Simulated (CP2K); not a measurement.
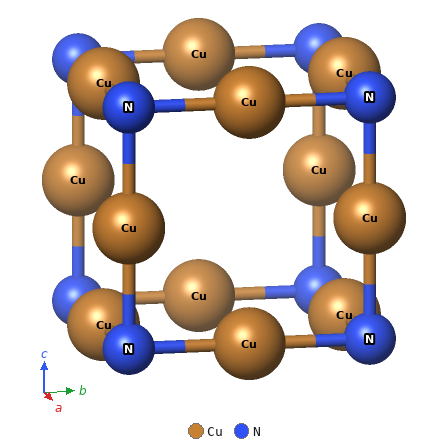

System: Cu₃N, space group Pm-3m (No. 221). The picture shows the conventional cell.

Structure:
```
Cu N
1.0
     3.80700    0.00000    0.00000
     0.00000    3.80700    0.00000
     0.00000    0.00000    3.80700
Cu N
3 1
Direct
  0.00000 0.00000 0.50000
  0.00000 0.50000 0.00000
  0.50000 0.00000 0.00000
  0.00000 0.00000 0.00000
```

How it was computed, with CP2K 2026.2: DFT in Gaussian orbitals with a plane-wave density, no spin polarisation; energies at scaled volumes of the given cell, shape and fractions fixed, counted from the fit's minimum, third-order Birch-Murnaghan fit. Level: LDA.

k mesh 7×7×7; occupations Fermi–Dirac; smearing width 0.05 eV; potentials GTH PADE with UZH TZVP basis; density cutoff 6123 eV; program settings ngrids 5, basis sets Cu TZVP-MOLOPT-PBE-GTH-q11, basis sets N TZVP-MOLOPT-PBE-GTH-q5, cutoff ry 450 Ry, rel cutoff ry 60 Ry.

Describe the result: the energy and pressure against volume. The volume takes the values 12.97, 13.24, 13.52, 13.79, 14.07, 14.35, 14.62 Å³/atom.

A third-order Birch–Murnaghan fit gives V0 = 13.13 Å³/atom, B0 = 143 GPa and B′ = 4.3. The energy is 0.91 meV/atom at volume 12.97 Å³/atom and 62.62 meV/atom at 14.62 Å³/atom; the lowest computed point is at volume 13.24 Å³/atom (0.42 meV/atom). The pressure falls from 1.86 GPa at volume 12.97 Å³/atom to −12.20 GPa at 14.62 Å³/atom, and changes sign near 13.13 Å³/atom.

```json
{"volume (Å³/atom)": "12.97", "energy (meV/atom)": "0.91", "pressure (GPa)": "1.86"}
{"volume (Å³/atom)": "13.24", "energy (meV/atom)": "0.42", "pressure (GPa)": "-1.23"}
{"volume (Å³/atom)": "13.52", "energy (meV/atom)": "4.90", "pressure (GPa)": "-3.97"}
{"volume (Å³/atom)": "13.79", "energy (meV/atom)": "13.87", "pressure (GPa)": "-6.40"}
{"volume (Å³/atom)": "14.07", "energy (meV/atom)": "26.61", "pressure (GPa)": "-8.59"}
{"volume (Å³/atom)": "14.35", "energy (meV/atom)": "43.07", "pressure (GPa)": "-10.50"}
{"volume (Å³/atom)": "14.62", "energy (meV/atom)": "62.62", "pressure (GPa)": "-12.20"}
```

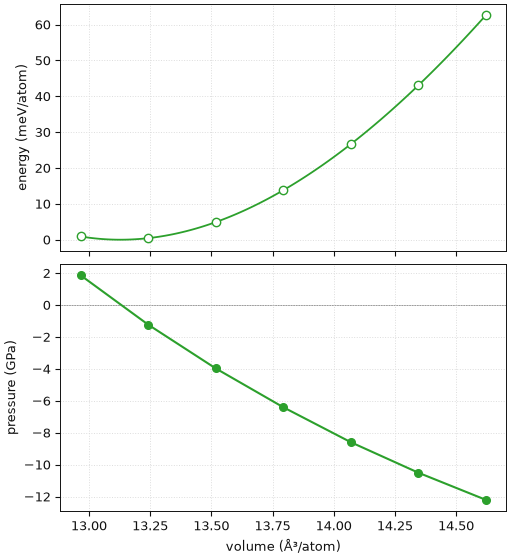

The LDA equation of state behind this (4 atoms in its input) took 11 min of wall time on 2 threads of Arm Neoverse V1. The host was shared, so the time is rough.
